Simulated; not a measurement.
Take the following structure.

```
Mg B
1.0
     3.12560    0.00000    0.00000
    -1.56280    2.70685    0.00000
     0.00000    0.00000    3.56936
Mg B
1 2
Direct
  0.00000 0.00000 0.00000
  0.33333 0.66667 0.50000
  0.66667 0.33333 0.50000
```

**Give a crystallographic description of this input.**

The formula is MgB2. The lattice is primitive hexagonal and the space group P6/mmm (No. 191). Among the common structure types it is AlB₂ type. One cell contains 1 Mg, 2 B, 3 atoms in all. Mg is coordinated by twelve B at 2.54 Å. Around each B lie six Mg and three B (2.54 Å to Mg, 1.80 Å to B). The bonds build a three-dimensional framework.

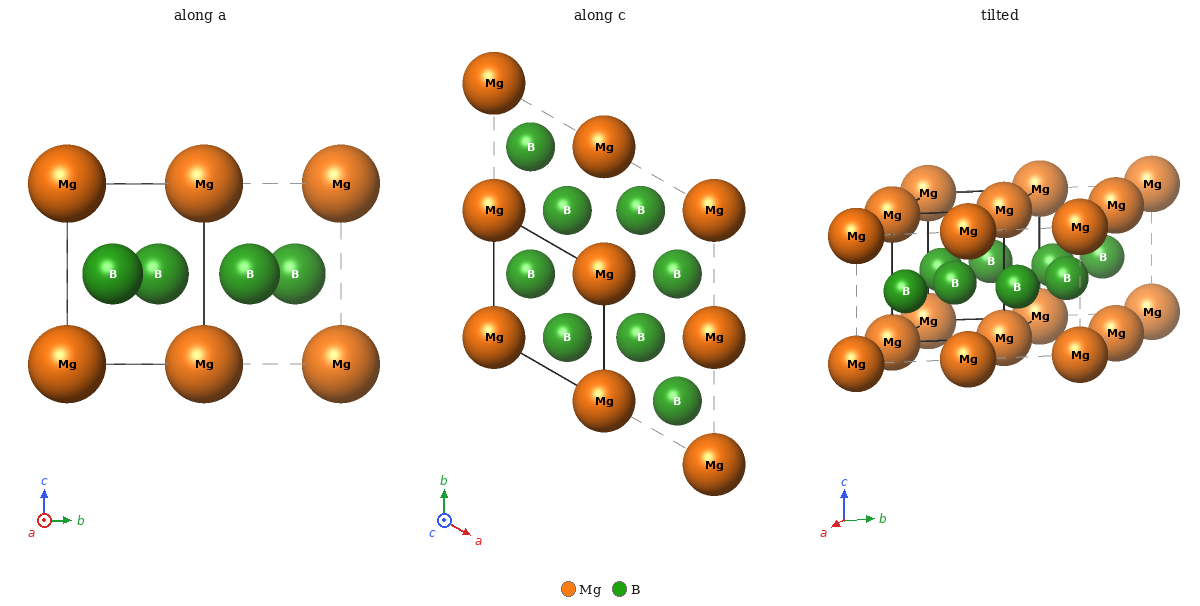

Shown here is a spheres-only view of the crystal, taken along the a axis, along the c axis and slightly off an axis. The solid frame is a single conventional unit cell within a 2×2×1 block. Colours: magnesium orange, boron green.

The structure comes from a structure as deposited in the Crystallography Open Database. The cell was then strained or its atoms displaced on purpose. It was run through an electronic-structure code as a DFT input.

At this level of theory the cell isn't at rest (stretched, at -7 GPa), so its distances can differ from those at equilibrium, the more so the softer the solid.

Cost: the run behind this (3 atoms in its input) took 9.6 s (wall time) on one thread of Arm Neoverse V1, with a peak memory of 0.41 GiB. Command: `dft run input.yaml --threads 1 --pin off --max-ram 6144MiB --backend cpu --events-out ev --progress --plain --runs-dir out`. The host was shared with other jobs. The program was a development build.
